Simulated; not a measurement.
Input of the run:

```
crystal:
  lattice:
    - [3.9077, 0.0, 0.0]
    - [0.0, 3.9077, 0.0]
    - [0.0, 0.0, 15.414]
  atoms:
    - { symbol: Nb, position: [0.0, 0.0, 0.2839] }
    - { symbol: Nb, position: [0.0, 0.0, 0.7161] }
    - { symbol: Cs, position: [0.5, 0.5, 0.5] }
    - { symbol: Nb, position: [0.0, 0.0, 0.0] }
    - { symbol: O, position: [0.0, 0.0, 0.128] }
    - { symbol: O, position: [0.0, 0.0, 0.872] }
    - { symbol: O, position: [0.0, 0.5, 0.0] }
    - { symbol: O, position: [0.5, 0.0, 0.0] }
    - { symbol: Sr, position: [0.5, 0.5, 0.1445] }
    - { symbol: Sr, position: [0.5, 0.5, 0.8555] }
    - { symbol: O, position: [0.0, 0.0, 0.39] }
    - { symbol: O, position: [0.0, 0.0, 0.61] }
    - { symbol: O, position: [0.0, 0.5, 0.258] }
    - { symbol: O, position: [0.5, 0.0, 0.258] }
    - { symbol: O, position: [0.0, 0.5, 0.742] }
    - { symbol: O, position: [0.5, 0.0, 0.742] }
  symmetry: { tolerance: 0.0003 }
kpoints:
  mp_grid: { grid: [7, 7, 2], shift: [0, 0, 0] }
magnetization:
  spin_polarized: false
scf:
  occupations: { method: fermi_dirac }
  lower_state_search: "off"
  max_iter: 200
hamiltonian:
  pseudopotentials: { kind: paw }
  xc: pbe
basis:
  ecutwfc: 420
  fft_grid_basis: typed
output:
  forces: true
  stress: true
  eigenvalues: true
  populations: true
  elf: true
  write_potential: true
  volumetric_format: npy
  dos:
    e_range: [-12, 8]
    de: 0.05
    projected: { site_lists: { Cs: [Cs], Nb: [Nb], O: [O], Sr: [Sr] } }
checkpoint:
  read: saved_state
```

What will the density of states look like?

There is a gap; over the k points computed it is 1.61 eV. By projected weight, the top eV of the valence band is O 2p almost alone; the bottom eV of the conduction band is Nb 4d (90 %). The gap is of charge-transfer type, from anion p to metal d states. The upper group of valence states starts about 5.7 eV under the valence-band top (which lies at −1.0 eV on this axis), with a gap beneath it; it holds about 60 electrons a cell.

The atoms aren't at rest in this cell (largest force 7.9 eV/Å), so the relaxed material can differ. The cell is at 11 GPa in this functional.

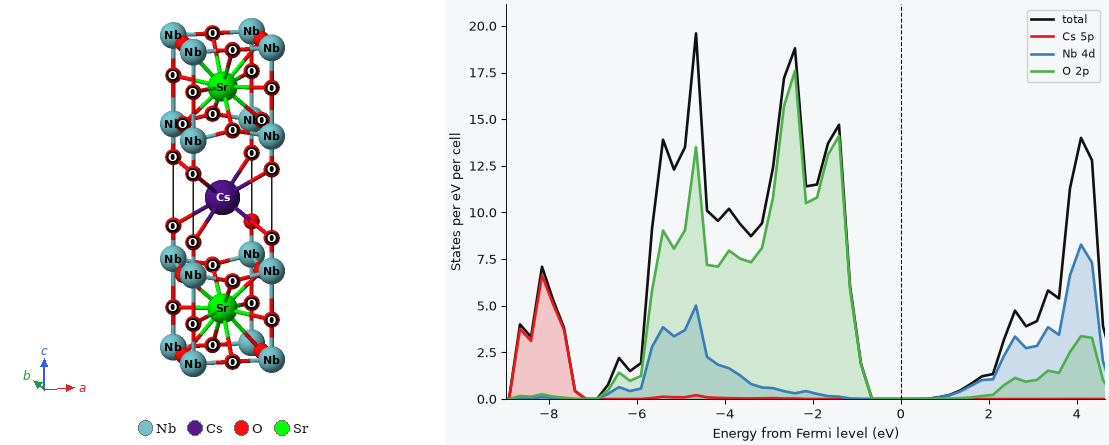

Density of states, beside the structure. Energies are counted from the Fermi level. The partial curves are projected on Löwdin-orthogonalised atomic shells.

The calculation behind this (16 atoms in its input) took 51 s on one thread (processor not recorded). The program was a development build.
